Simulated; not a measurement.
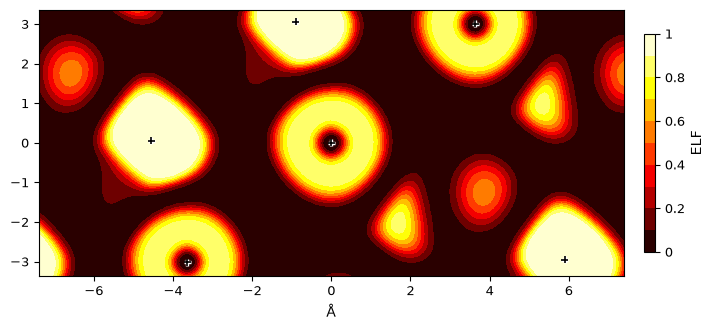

The electron localisation function on a plane through atoms (crosses mark nuclei in the plane).

These are results of an electronic-structure code, DFT PBE, scalar-relativistic, plane waves, PAW, not measurements.

Candidates:
A. RbH2, a = 8.51 Å, b = 4.11 Å, c = 8.09 Å, α = 90.03°, β = 116.04°, γ = 90.02°. Space group P1; started from the random prototype, which need not be the ambient phase.
B. AlP, a = 5.20 Å, b = 5.20 Å, c = 5.20 Å, α = 90.00°, β = 90.00°, γ = 90.00°. Space group F-43m; computed pressure about 20 GPa in this cell.
C. BN, a = 4.35 Å, b = 2.51 Å, c = 4.74 Å, α = 90.04°, β = 117.07°, γ = 90.00°. Space group Cm; a cell that goes back to a database of computed crystals (as listed there, or changed since), not necessarily the ambient phase.

### Which system is this?

Candidate A: RbH2 on the (111) plane of the standardised cell, which holds Rb and H.

Cost: 3 timed runs behind this (PBE cell relaxation; inputs of 2 to 6 atoms) took 9.4 s to 1.9 min of wall time each, on one thread of Arm Neoverse V2. The hosts were shared, and the program was a development build.
